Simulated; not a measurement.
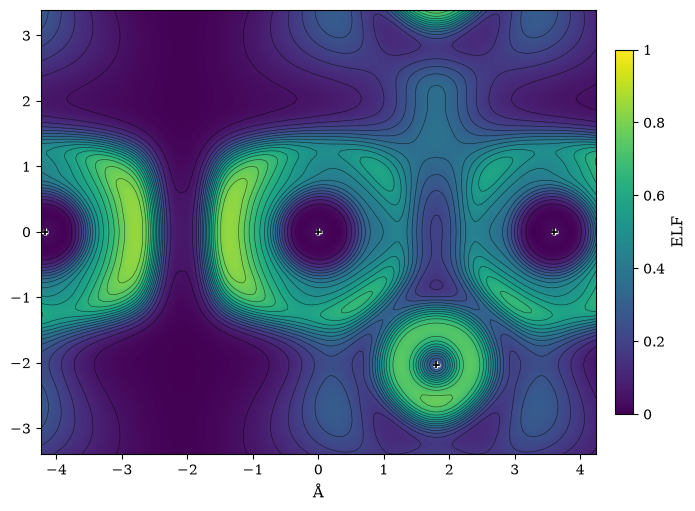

The ELF on a plane through atoms (crosses mark nuclei in the plane).

All numbers below come from DFT, HSE06, plane waves, PAW.

Candidates:
A. GaSb, a = 4.34 Å, b = 4.34 Å, c = 6.36 Å, α = 90.00°, β = 90.00°, γ = 90.00°. Space group I-4m2; started from the measured structure prototype, which need not be the ambient phase; changed on purpose from its base cell (uniaxial z strain +3.7%).
B. Te2Mo, a = 3.52 Å, b = 3.52 Å, c = 7.78 Å, α = 90.00°, β = 90.00°, γ = 120.00°. Space group P-6m2; a cell that goes back to a database of computed crystals (as listed there, or changed since), not necessarily the ambient phase; started from the database structure prototype, which need not be the ambient phase; changed on purpose from its base cell (hydrostatic strain -0.6%); not relaxed (largest force 0.3 eV/Å); computed without spin polarisation.

**Which candidate gave the map?**

Candidate B: Te2Mo on the (110) plane of the conventional cell, which holds Te and Mo. Te–Mo (2.72 Å): the ELF is about 0.60 at the midpoint.

Run times: of two timed runs behind this (HSE06 single point; inputs of 2 to 3 atoms), the shorter took 43 s of wall time and the longer 58 s, on 4 threads of Arm Neoverse V1. The hosts were shared with other jobs. The program was a development build.
